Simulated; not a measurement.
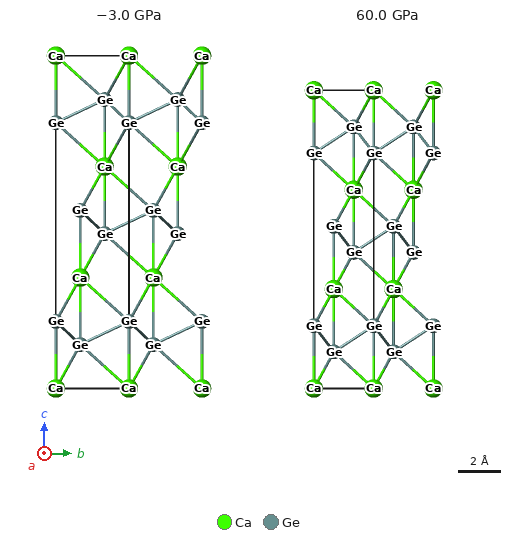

Crystalline CaGe2 (set up in R-3m), relaxed (cell and atoms) at several target pressures. The picture shows the first and the last member. A ball-and-stick model of the conventional cell (3 times the calculation's cell), repeated 1 × 2 × 1 with one cell outlined, seen along the a axis. Lengths and directions refer to the drawn axes.

Computed with an electronic-structure code: DFT PBEsol, scalar-relativistic, plane waves, PAW. Settings: plane-wave cutoff 420 eV; k-point mesh 12 × 12 × 12 at −3.0 to 8.0, 15 × 15 × 15 at 15.0 to 60.0 GPa; occupations gaussian; smearing width 0.1 eV; no spin polarisation; cell and atoms relaxed; force threshold 0.008 eV/Å.

```csv
pressure (GPa),volume (Å³/atom),a (Å),c (Å)
−3.0,24.902,4.033,15.909
0.0,23.396,3.950,15.587
3.0,22.286,3.886,15.336
8.0,20.893,3.803,15.015
15.0,19.470,3.712,14.688
30.0,?,?,?
60.0,14.915,3.298,14.252
```

> One row is withheld. What does the calculation give there?

Murnaghan's form V = V₀(1 + B′P/B₀)^(−1/B′), with V₀ = 23.396 Å³ from the row at zero pressure, fits the other rows with B₀ = 57.0 GPa and B′ = 3.39 (largest miss 0.110 Å³). At 30.0 GPa it gives 23.396 × (1 + 3.39 × 30.0/57.0)^(−1/3.39) = 17.297 Å³ per atom. The calculation gives 17.437 Å³/atom (a = 3.568 Å, c = 14.231 Å). The estimate is 0.140 Å³/atom too low. From the first member to the last: Ca–Ca 4.033 → 3.298 Å, Ca–Ge 3.135 → 2.588 Å, Ge–Ge 2.577 → 2.275 Å.

The whole series:

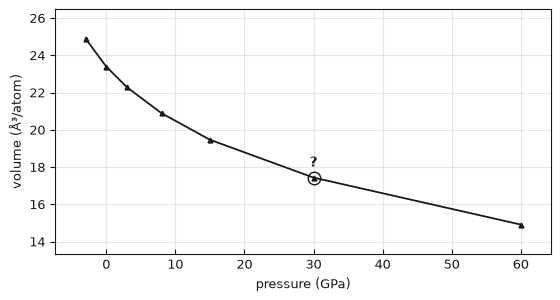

Cost: 7 of the runs behind this (inputs of 3 atoms) took 34 to 73 s of wall time each (median 55 s), on one thread (processor not recorded). Of these: PBEsol cell relaxation, 58 s. The program was a development build.
